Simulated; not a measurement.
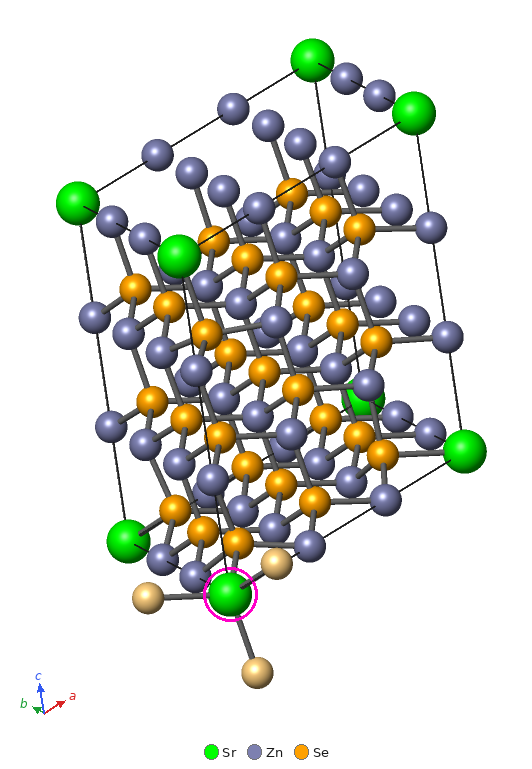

A ball-and-stick rendering, viewed slightly off an axis. Lines trace the edges of the simulation cell. The neighbours of the ringed atom that lie outside the box are added in fainter colours.

The composition is SrZn$_{26}$Se$_{27}$.

How is Zn coordinated?

Each Zn has four Se in a tetrahedral arrangement.

Look at the ringed atom: what is it and what does it bond to?

It is the only strontium atom in the cell, bonded to four Se in a tetrahedral arrangement.

How far does the bonding extend?

The bonds build a three-dimensional framework.

Its origin is a structure as deposited in the Crystallography Open Database, repeated into a supercell with a point defect put in. The atoms were relaxed in a fixed cell with the program, DFT, PBE, plane-wave PAW, scalar-relativistic.

Timing: the run behind this (54 atoms in its input) needed 4.7 min (wall time) on 4 threads of Arm Neoverse V1. The host was shared, so the time is rough. The program was a development build.
